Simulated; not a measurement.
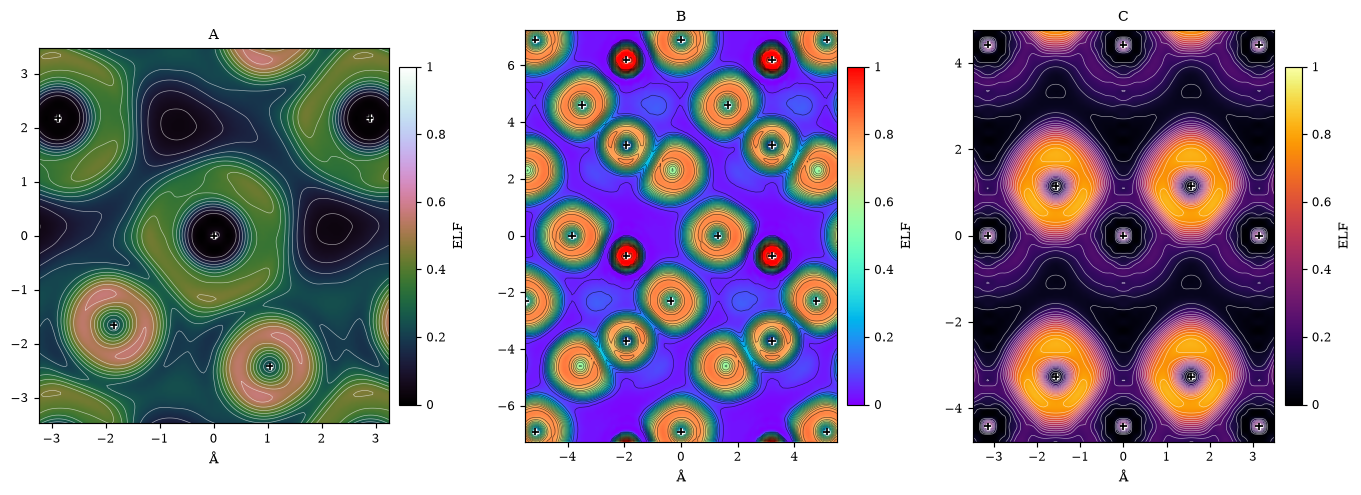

The ELF of 3 systems, each on a plane through atoms (crosses mark nuclei in the plane).

These are results of an electronic-structure code, DFT PBEsol, scalar-relativistic, plane waves, PAW, not measurements.

System 1: GePd, the (010) plane of the conventional cell. Space group Pnma.

```
Ge Pd
1.0
     5.78200    0.00000    0.00000
     0.00000    3.48100    0.00000
     0.00000    0.00000    6.25900
Ge Pd
4 4
Direct
  0.81537 0.75000 0.57591
  0.18463 0.25000 0.42409
  0.68463 0.25000 0.07591
  0.31537 0.75000 0.92409
  0.99483 0.75000 0.18927
  0.00517 0.25000 0.81073
  0.50517 0.25000 0.68927
  0.49483 0.75000 0.31073
```

System 2: LiNbO$_{3}$, the (010) plane of the conventional cell. Space group R3c.

```
CELL_PARAMETERS angstrom
-2.56728 4.44666 0.00000
5.13456 0.00000 0.00000
0.00000 0.00000 -13.82530
ATOMIC_POSITIONS crystal
Li 0.00000 0.00000 0.71826
Li 0.33333 0.66667 0.38493
Li 0.66667 0.33333 0.05159
Li 0.33333 0.66667 0.88493
Li 0.66667 0.33333 0.55159
Li 0.00000 0.00000 0.21826
Nb 0.33333 0.66667 0.66735
Nb 0.66667 0.33333 0.33402
Nb 0.00000 0.00000 0.00069
Nb 0.66667 0.33333 0.83402
Nb 0.00000 0.00000 0.50069
Nb 0.33333 0.66667 0.16735
O 0.34403 0.04672 0.93646
O 0.67737 0.71339 0.60313
O 0.01070 0.38006 0.26979
O 0.70269 0.65597 0.93646
O 0.03602 0.32263 0.60313
O 0.36936 0.98930 0.26979
O 0.95328 0.29731 0.93646
O 0.28661 0.96398 0.60313
O 0.61994 0.63064 0.26979
O 0.61994 0.98930 0.76979
O 0.95328 0.65597 0.43646
O 0.28661 0.32263 0.10313
O 0.01070 0.63064 0.76979
O 0.34403 0.29731 0.43646
O 0.67737 0.96398 0.10313
O 0.36936 0.38006 0.76979
O 0.70269 0.04672 0.43646
O 0.03602 0.71339 0.10313
```

System 3: AlGaN$_{2}$, the (100) plane of the conventional cell. Space group P-4m2; a cell that goes back to a database of computed crystals (as listed there, or changed since), not necessarily the ambient phase.

```xyz
4
Lattice="3.1426 0.0000 0.0000 0.0000 3.1426 0.0000 0.0000 0.0000 4.4232" Properties=species:S:1:pos:R:3 pbc="T T T"
Al    1.5713    1.5713    2.2116
Ga    0.0000    0.0000    0.0000
N     1.5713    0.0000    3.2716
N     0.0000    1.5713    1.1516
```

Match each panel to its system.

Panel A is system 1, GePd: the plane holds Ge and Pd. Ge–Pd (2.49 Å): the ELF is about 0.35 at the midpoint; no localised pair shows between them. Panel B is system 2, LiNbO$_{3}$: the plane holds Li, Nb and O. Li–O (2.05 Å): the ELF peaks at about 0.85 in the valence shell of O, 0.6 Å from its nucleus, and falls to about 0 next to Li; an ionic contact with no shared pair. Panel C is system 3, AlGaN$_{2}$: the plane holds Ga and N. Ga–N (1.95 Å): the ELF peaks at about 0.85 in the valence shell of N, 0.7 Å from its nucleus, and is about 0.45 at the midpoint.

Wall-clock times: PBEsol cell relaxation (2 runs, 4 to 10 atoms), 18 to 67 s each on 1 to 4 threads; PBEsol relaxation (8 atoms), 4.8 min on 2 threads. They ran on Intel Xeon Platinum 8488C (Sapphire Rapids) or Intel Xeon at 2.5 GHz (Skylake/Cascade Lake). Launch command of the longest: `dft run input.yaml --threads 2 --pin off --max-ram 5120MiB --backend cpu --events-out ev --progress --plain --runs-dir out`. The times give a sense of scale, and aren't a controlled comparison. The hosts were shared, so the times are rough. The program was a development build.
